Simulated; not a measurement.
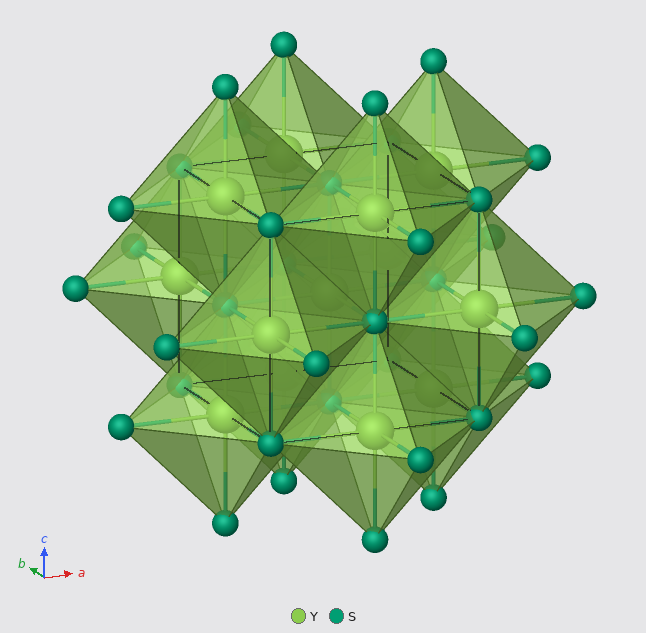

This polyhedral model is shown from a general direction. The outline marks the conventional unit cell. Some atoms of the next cells are drawn as well.

Cell dimensions are a = 5.45 Å, b = 5.45 Å, c = 5.45 Å, α = 90.00°, β = 90.00°, γ = 90.00°.

The bonds drawn are S–Y up to 3.44 Å (cut-off distances).

The composition is YS.

Question: What lattice type does the structure have?

Answer: Face-centred cubic.

Question: What is the Hermann-Mauguin symbol of the space group?

Answer: Fm-3m (No. 225), with Y on 4b and S on 4a.

Question: How do the bonded atoms link up through the crystal?

Answer: The bonds build a three-dimensional framework.

Provenance: a structure as deposited in the Crystallography Open Database. The cell was then strained or its atoms displaced on purpose. It went into a calculation with the program.

The LDA single point behind this (2 atoms in its input) took 1.6 s (wall time) on one thread (processor not recorded). The program was a development build.
